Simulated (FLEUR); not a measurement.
# CoO (R-3m) in FLEUR: further runs

Runs on CoO. Level: PBEsol+U. Tasks: single point.

All numbers are computed with FLEUR MaX-R8.1 (later development tree); they aren't measurements. Logs are shortened: lines on timing, memory, paths and dates and some standing lists are left out, and cuts for length are marked.

## 1. The structure

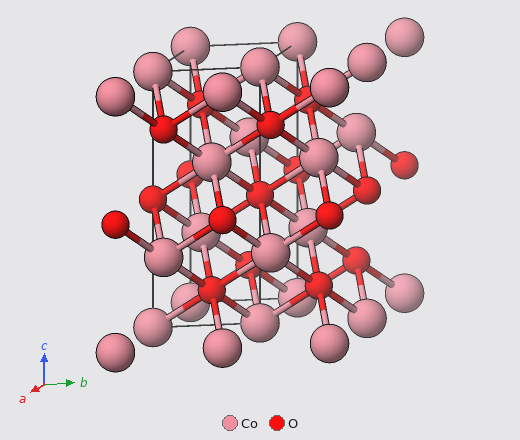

The structure, seen slightly off an axis (cobalt pink, oxygen red).

The cell is a database's computed one.

## 2. Single point, PBEsol+U, collinear spin, ferromagnetic start

Contents of inp.xml:

```xml
<?xml version="1.0" encoding="UTF-8" standalone="no"?>
<fleurInput fleurInputVersion="0.39">
   <comment>
      CoO                                                                                                 
   </comment>
   <calculationSetup>
      <cutoffs Kmax="4.69" Gmax="14.5" GmaxXC="14.5" numbands="0"/>
      <scfLoop itmax="100" minDistance="0.0002" maxIterBroyd="50" imix="Anderson" alpha="0.05" precondParam="0.0" spinf="2.0" sdNocoIR="T"/>
      <coreElectrons ctail="T" frcor="F" kcrel="0" coretail_lmax="0"/>
      <xcFunctional name="PBEs" relativisticCorrections="F"/>
      <magnetism jspins="2"/>
      <soc l_soc="F" theta="0.0" phi="0.0" spav="F"/>
      <expertModes spex="0" secvar="F"/>
      <geometryOptimization l_f="F" forcealpha="1.0" forcemix="BFGS" epsdisp="0.00001" epsforce="0.00001"/>
      <ldaU l_linMix="F" mixParam="0.05" spinf="1.0"/>
   </calculationSetup>
   <cell>
      <bzIntegration valenceElectrons="23.0" mode="hist" fermiSmearingEnergy="0.00183747">
         <kPointListSelection listName="default-1"/>
         <!-- k-points included here -->
         <xi:include xmlns:xi="http://www.w3.org/2001/XInclude" href="kpts.xml"> </xi:include>
      </bzIntegration>
      <!-- symmetry operations included here -->
      <xi:include xmlns:xi="http://www.w3.org/2001/XInclude" href="sym.xml"> </xi:include>
      <bulkLattice scale="1.0">
         <bravaisMatrix>
            <row-1>    2.8449251280313121     1.6425182885426093     4.6107936167605938</row-1>
            <row-2>   -2.8449251280313121     1.6425182885426093     4.6107936167605938</row-2>
            <row-3>    0.0000000000000000    -3.2850365770852186     4.6107936167605938</row-3>
         </bravaisMatrix>
      </bulkLattice>
   </cell>
   <atomSpecies>
      <species name="Cobalt (Co2.000" element="Co" atomicNumber="27">
         <mtSphere radius="2.09" gridPoints="697" logIncrement="0.017"/>
         <atomicCutoffs lmax="8" lnonsphr="8"/>
         <electronConfig flipSpins="F">
            <coreConfig>(1s1/2) (2s1/2) (2p1/2) (2p3/2)</coreConfig>
            <valenceConfig>(3s1/2) (3p1/2) (3p3/2) (4s1/2) (3d3/2) (3d5/2)</valenceConfig>
            <stateOccupation state="(3d3/2)" spinUp="1.5" spinDown="1.3"/>
            <stateOccupation state="(3d5/2)" spinUp="3.0" spinDown="1.2"/>
         </electronConfig>
         <energyParameters s="4" p="4" d="3" f="4"/>
         <ldaU l="2" U="5" J="0.0" l_amf="F"/>
         <lo type="SCLO" l="0" n="3" eDeriv="0"/>
         <lo type="SCLO" l="1" n="3" eDeriv="0"/>
         <lo type="SCLO" l="1" n="3" eDeriv="1"/>
         <lo type="SCLO" l="3" n="4" eDeriv="2"/>
      </species>
      <species name="Oxygen (O)" element="O" atomicNumber="8">
         <mtSphere radius="1.59" gridPoints="533" logIncrement="0.02"/>
         <atomicCutoffs lmax="8" lnonsphr="8"/>
         <electronConfig flipSpins="F">
            <coreConfig>(1s1/2)</coreConfig>
            <valenceConfig>(2s1/2) (2p1/2) (2p3/2)</valenceConfig>
            <stateOccupation state="(2p1/2)" spinUp="0.666667" spinDown="0.666667"/>
            <stateOccupation state="(2p3/2)" spinUp="1.333333" spinDown="1.333333"/>
         </electronConfig>
         <energyParameters s="2" p="2" d="3" f="4"/>
         <lo type="SCLO" l="0" n="2" eDeriv="2"/>
         <lo type="SCLO" l="1" n="2" eDeriv="2"/>
         <lo type="SCLO" l="2" n="3" eDeriv="2"/>
      </species>
   </atomSpecies>
   <atomGroups>
      <atomGroup species="Cobalt (Co2.000">
         <relPos label="                   1">.0000000000 .0000000000 .0000000000</relPos>
         <force calculate="T" relaxXYZ="TTT"/>
      </atomGroup>
      <atomGroup species="Oxygen (O)">
         <relPos label="                   2">1.000/2.000 1.000/2.000 1.000/2.000</relPos>
         <force calculate="T" relaxXYZ="TTT"/>
      </atomGroup>
   </atomGroups>
   <output dos="F" band="F" slice="F">
      <checks vchk="F" cdinf="F"/>
      <bandDOS minEnergy="-.5*Htr" maxEnergy="0.5*Htr" sigma="0.015" storeEVData="T"/>
      <vacuumDOS vacdos="F" integ="F" star="F" nstars="0" locx1="0.0" locy1="0.0" locx2="0.0" locy2="0.0" nstm="0" tworkf="0.0"/>
      <unfoldingBand unfoldBand="F" supercellX="1" supercellY="1" supercellZ="1"/>
      <plotting iplot="0" polar="F">
         <plot TwoD="T" vec1="  1.0  0.0  0.0" vec2="  0.0  1.0  0.0" vec3="  0.0  0.0  1.0" zero="  0.0  0.0  0.0" file="plot"/>
      </plotting>
      <chargeDensitySlicing numkpt="0" minEigenval="0.0" maxEigenval="0.0" nnne="0" pallst="F"/>
      <specialOutput eonly="F"/>
      <moessbauerParams electricFieldGradient="T" isomerShift="T" coreHyperfine="T" valenceHyperfine="T"/>
      <magneticCircularDichroism mcd="F" energyLo="-10.0" energyUp="0.0"/>
   </output>
  <!-- We include the file relax.xml here to enable relaxations (see documentation) -->
  <xi:include xmlns:xi="http://www.w3.org/2001/XInclude" href="relax.xml"> <xi:fallback/> </xi:include>
</fleurInput>
```

Contents of crystal.txt:

```
CoO
&input cartesian=F /
1.5054695445  0.8691832468  2.4399269062
-1.5054695445  0.8691832468  2.4399269062
0.0000000000  -1.7383664936  2.4399269062
1.8897261246
1.0 1.0 1.0

2
27 0.0000000000  0.0000000000  0.0000000000 : 2.000
8 0.5000000000  0.5000000000  0.5000000000

&kpt div1=9 div2=9 div3=9 gamma=T /
```

Potentials or basis: all-electron, FLAPW.

Launch:

```sh
inpgen -f crystal.txt -profile fastHighL
# inp.xml edited to the form shown
fleur_MPI
```

Log:

```text
Welcome to FLEUR        (www.flapw.de)
      MaX-Release 8.1          (www.max-centre.eu)

 ========== k-point set info ==========
 Selected k-point list: default-1
 k-point list type: mesh
 9 x 9 x 9
 Number of k points: 85

 ------------Calculation Setup---------------------------
 Number of MPI-tasks      :            1
 Number of PE/node        :            1
 Number of OMP-threads    :            1
 Most efficient MPI parallelization for:
           1           5          17          85
 Additional eigenvalue parallelization possible
 Number of basis functions:          297
 Approximate size of matrices (H+S) per k-point:         0.001 GB
 --------------------------------------------------------
 no density matrix found ... skipping LDA+U
 Reset of history
 Iteration:     1   Distance:      25.60876584 me/bohr^3
 Iteration:     2   Distance:      36.20815058 me/bohr^3
 Iteration:     3   Distance:      34.19927052 me/bohr^3
 Iteration:     4   Distance:      23.21882938 me/bohr^3
 Iteration:     5   Distance:      24.91494885 me/bohr^3
 Iteration:     6   Distance:       8.11271988 me/bohr^3
 Iteration:     7   Distance:       7.71085839 me/bohr^3
 Iteration:     8   Distance:       9.70123623 me/bohr^3
 Iteration:     9   Distance:       4.16914094 me/bohr^3
 Iteration:    10   Distance:       3.26146153 me/bohr^3
[... 5 lines left out ...]
 Iteration:    16   Distance:       0.13196458 me/bohr^3
 Iteration:    17   Distance:       0.04371885 me/bohr^3
 Iteration:    18   Distance:       0.02363383 me/bohr^3
 Iteration:    19   Distance:       0.01157990 me/bohr^3
 Iteration:    20   Distance:       0.00865743 me/bohr^3
 Iteration:    21   Distance:       0.00489457 me/bohr^3
 Iteration:    22   Distance:       0.00329743 me/bohr^3
 Iteration:    23   Distance:       0.00119147 me/bohr^3
 Iteration:    24   Distance:       0.00083086 me/bohr^3
 Iteration:    25   Distance:       0.00010579 me/bohr^3

 ********************************************************************
 Run finished successfully
 Stop message:
   all done
 ********************************************************************
```

Run time: 92 s. Hardware: 1 thread of Arm Neoverse V2, shared host; peak memory 0.08 GiB.

Results:

- Free energy: -39922.5781 eV
- Band gap on the k mesh: none (metal or under the smearing width)
- Net moment: 3.00 μB per cell
- Site moments: Co +2.74; O +0.24 μB
- Valence electrons inside the program's atomic spheres: Co 15.21; O 5.11 (radii Co 2.09, O 1.59 bohr)

Eigenvalues of the final occupation matrices:
| site | spin | trace | eigenvalues |
| --- | --- | --- | --- |
| atom type 1 | 1 | 4.76 | 0.94 0.94 0.94 0.97 0.97 |
| atom type 1 | 2 | 2.05 | 0.10 0.10 0.62 0.62 0.62 |

Core levels (eV from the Fermi level):
| atom | levels |
| --- | --- |
| 1 Co | 1s1/2 -7576.4, 2s1/2 -890.9, 2p1/2 -772.0, 2p3/2 -757.2 |
| 2 O | 1s1/2 -504.1 |

Caveat: a cell with one magnetic atom can't hold antiferromagnetic order, which such compounds often take. The state reached can hang on the start; a lower one may exist.

## 3. Single point, PBEsol+U, collinear spin, ferromagnetic start

Changes to inp.xml since step 2:

```diff
@@ -43,3 +43,3 @@
          <energyParameters s="4" p="4" d="3" f="4"/>
-         <ldaU l="2" U="5" J="0.0" l_amf="F"/>
+         <ldaU l="2" U="6" J="0.0" l_amf="F"/>
          <lo type="SCLO" l="0" n="3" eDeriv="0"/>
```

crystal.txt is that of step 2.

Potentials or basis: all-electron, FLAPW.

Launch:

```sh
inpgen -f crystal.txt -profile fastHighL
# inp.xml edited to the form shown
fleur_MPI
```

Run time: 1.7 min. Hardware: 1 thread of Arm Neoverse V2, shared host; peak memory 0.08 GiB.

Results (log left out):

| Property | Result |
| --- | --- |
| Free energy | -39922.0266 eV |
| Band gap on the k mesh | none (metal or under the smearing width) |
| Net moment | 3.00 μB per cell |
| Site moments | Co +2.75; O +0.23 μB |
| Valence electrons inside the program's atomic spheres | Co 15.21; O 5.12 (radii Co 2.09, O 1.59 bohr) |

Levels at points of the mesh, in eV from the Fermi level:
Spin up:
| k point | band 11 | band 12 | band 13 | band 14 | band 15 | band 16 |
| --- | --- | --- | --- | --- | --- | --- |
| (0.00, 0.00, 0.00) | -2.43 | -2.43 | -2.38 | 1.51 | 17.10 | 18.45 |
Spin down:
| k point | band 6 | band 7 | band 8 | band 9 | band 10 | band 11 | band 12 | band 13 | band 14 | band 15 |
| --- | --- | --- | --- | --- | --- | --- | --- | --- | --- | --- |
| (0.00, 0.00, 0.00) | -1.99 | -1.99 | -1.93 | -1.20 | -1.20 | -1.16 | 1.97 | 2.85 | 2.85 | 16.92 |

Eigenvalues of the final occupation matrices:
```
       site  spin  trace               eigenvalues
atom type 1     1   4.77  0.94 0.94 0.94 0.97 0.97
atom type 1     2   2.04  0.09 0.09 0.62 0.62 0.62
```

Core levels (eV from the Fermi level):
```
atom                                                   levels
1 Co  1s1/2 -7576.3, 2s1/2 -890.7, 2p1/2 -771.9, 2p3/2 -757.1
 2 O                                             1s1/2 -504.0
```

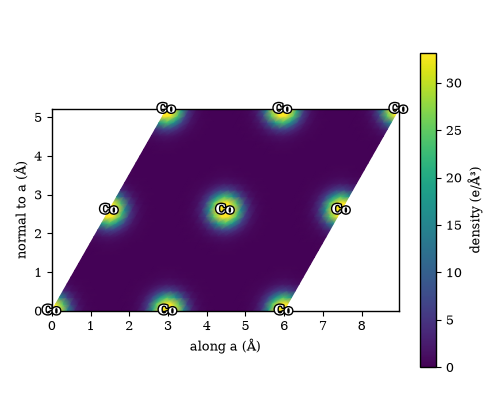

Electron density as the program wrote it (all-electron density) in the ac plane at y = 0.000 (fractional), which holds Co.

Caveat: a cell with one magnetic atom can't hold antiferromagnetic order, which such compounds often take.
